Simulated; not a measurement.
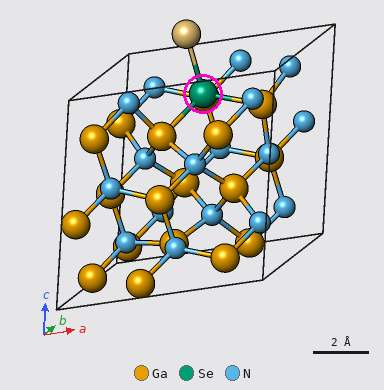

Ball-and-stick representation of a periodic structure, projected slightly off an axis. The wireframe shows the simulation cell. The neighbours of the ringed atom that lie outside the box are added in fainter colours.

Lattice parameters: a = 7.65 Å, b = 7.65 Å, c = 7.65 Å, α = 78.22°, β = 78.22°, γ = 78.22°.

The composition is Ga18SeN17.

**Which Bravais lattice does it have?**

Rhombohedral (trigonal R) lattice; the crystal system is trigonal.

**Look at the ringed atom: what is it and what does it bond to?**

It is the only selenium atom in the cell, bonded to four Ga in a tetrahedral arrangement at about 2.3 Å.

**What are the neighbours of N?**

Four Ga in a distorted tetrahedral arrangement at about 1.9 to 2.0 Å.

**How far does the bonding extend?**

The bonds build a three-dimensional framework.

The model was built from a structure listed in the Materials Project, repeated into a supercell with a point defect put in. The atoms were relaxed in a fixed cell with DFT PBE, scalar-relativistic, plane waves, PAW.

The PBE relaxation behind this (36 atoms in its input) took 89 s of wall time on 8 threads of Arm Neoverse V1, with a peak memory of 2 GiB. The command was `dft run input.yaml --threads 8 --pin off --max-ram 16384MiB --backend cpu --events-out ev --progress --plain --runs-dir out`. The host was shared, so the time is rough. The program was a development build.
